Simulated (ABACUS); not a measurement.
## A series of single points on MgO

System: MgO (4 atoms in the cell).
Method: Kohn-Sham DFT of a periodic cell, PBE, PseudoDojo NC SR 0.4.1 PBE standard, no spin polarisation (ABACUS 3.10.1).

The 7 runs differ only in the geometry, by an even scaling of the cell at fixed fractional positions. The structure derives from a Materials Project entry.

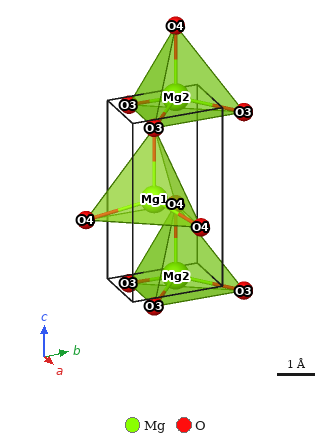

Figure 1. The structure of run 4 (polyhedral view of the cell of the calculation, seen slightly off an axis; polyhedra are completed across the faces of the cell; atoms are numbered from 1 in the order of the input).

## Input of run 4
```
INPUT_PARAMETERS
suffix              MgO
calculation         scf
basis_type          pw
pseudo_dir          ./
symmetry            1
dft_functional      pbe
ecutwfc             84
pseudo_rcut         10
nspin               1
nbands              20
ks_solver           dav
smearing_method     fd
smearing_sigma      0.00367493
scf_thr             1e-08
scf_nmax            100
mixing_type         broyden
mixing_beta         0.7
cal_force           1
cal_stress          1
kpar                4
```

## File STRU of run 4
```
ATOMIC_SPECIES
Mg 24.3050 Mg.upf
O 15.9990 O.upf

LATTICE_CONSTANT
1.8897261246

LATTICE_VECTORS
3.3077869865 0.0000000000 0.0000000000
-1.6538934933 2.8646275606 0.0000000000
0.0000000000 0.0000000000 4.9828816700

ATOMIC_POSITIONS
Direct

Mg
0.0
2
0.6666666667 0.3333333333 0.5021597400 1 1 1
0.3333333333 0.6666666667 0.0021597400 1 1 1

O
0.0
2
0.6666666667 0.3333333333 0.9024402600 1 1 1
0.3333333333 0.6666666667 0.4024402600 1 1 1
```

## File KPT of run 4
```
K_POINTS
0
Gamma
9 9 6 0 0 0
```

Command:
```bash
OMP_NUM_THREADS=1 mpirun -np 4 abacus > log
```

Lattice vectors (Å) and fractional positions of run 4:
```
   3.307787    0.000000    0.000000
  -1.653893    2.864628    0.000000
   0.000000    0.000000    4.982882
Mg  0.666667  0.333333  0.502160
Mg  0.333333  0.666667  0.002160
O   0.666667  0.333333  0.902440
O   0.333333  0.666667  0.402440
```

Run 5 differs from it as follows:
```diff
-3.3077869865 0.0000000000 0.0000000000
--1.6538934933 2.8646275606 0.0000000000
-0.0000000000 0.0000000000 4.9828816700
+3.3296934990 0.0000000000 0.0000000000
+-1.6648467495 2.8835991569 0.0000000000
+0.0000000000 0.0000000000 5.0158818481
```

## Results, with one run withheld

```tsv
run	volume per atom (Å³)	free energy per atom, from the lowest run given (meV)	pressure (GPa)	gap on the mesh (eV)
1	11.096	35.67	12.18	3.84
2	11.332	20.13	8.88	3.72
3	11.568	9.30	5.90	3.60
4	11.804	2.54	3.20	3.49
5	12.040	?	?	?
6	12.276	0.00	−1.45	3.28
7	12.512	3.56	−3.46	3.18
```

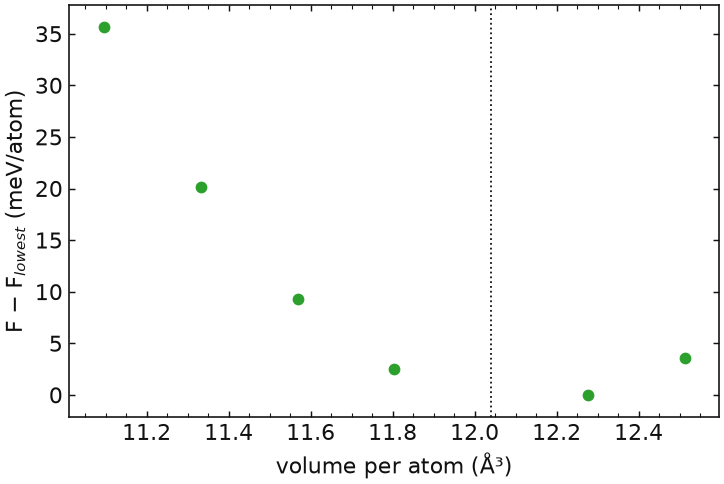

Figure 2. Free energy per atom of the runs given; the dotted line marks run 5.

What should run 5 give?

A cubic polynomial in V^(−2/3) (the Birch–Murnaghan form), fitted to the 6 runs given, misses them by at most 0.03 meV per atom. With x = V^(−2/3) − 0.19351 Å⁻², it reads F = 3.793 + 2199.2 x + 2.7268e+05 x² + 46819 x³ (meV per atom). At run 5 it gives −0.43 meV per atom, and the run itself gives −0.45. The slope of the fit gives a pressure −dF/dV of 0.82 GPa there, and the run prints 0.76 GPa. The two needn't agree exactly: the fit is approximate, and the printed stress carries an error of its own. The fit has its minimum at 12.125 Å³ per atom, where V d²F/dV² gives 115 GPa. Cell shape and fractional positions are held, so this is the stiffness under even scaling; the relaxed bulk modulus wasn't computed. The gap on the mesh goes, without turning, from 3.84 eV in run 1 to 3.18 eV in run 7; run 5 has 3.38 eV. These are gaps of this functional on this mesh, which can miss the band edges; they aren't the measured gap.

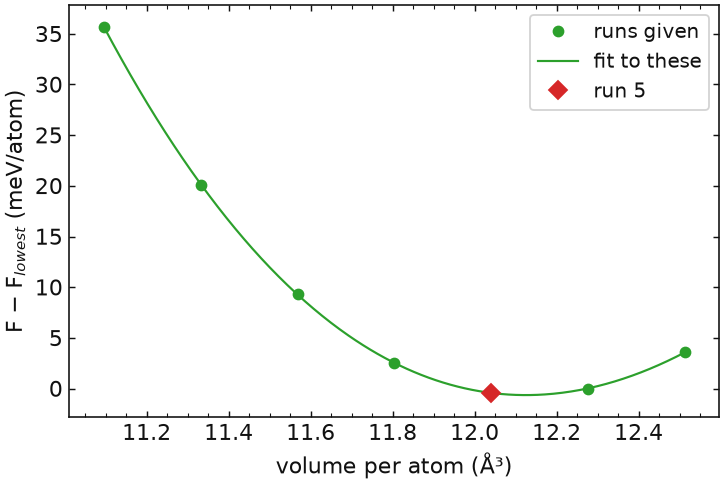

Figure 3. The fit and the withheld run.

## Some lines of the output (run 5)
```
[...]
 E_Fermi        0.2136484801         2.9068366983
 E_Fermi        0.5712378193         7.7720892552
 E_Fermi        0.4148498443         5.6443216974
 E_Fermi        0.5089970947         6.9252607534
 E_Fermi        0.5075858541         6.9060598393
 E_Fermi        0.5080072357         6.9117930304
 E_Fermi        0.5079766181         6.9113764567
 E_Fermi        0.5080168066         6.9119232499
 E_KS(sigma->0) -304.1842717185      -4138.6393373516
 E_Fermi        0.5080107734         6.9118411630
 final etot is -4138.6393374 eV
 EFERMI = 6.911841163 eV
 TOTAL-PRESSURE: 7.622973 KBAR
 !FINAL_ETOT_IS -4138.6393373516202701 eV
```

Time and hardware: 7 timed runs behind this (PBE equation of state; inputs of 4 atoms) took 17 to 19 s of wall time each (median 18 s), on 4 MPI ranks of Intel Xeon Platinum 8375C (Ice Lake). The hosts were shared with other jobs.
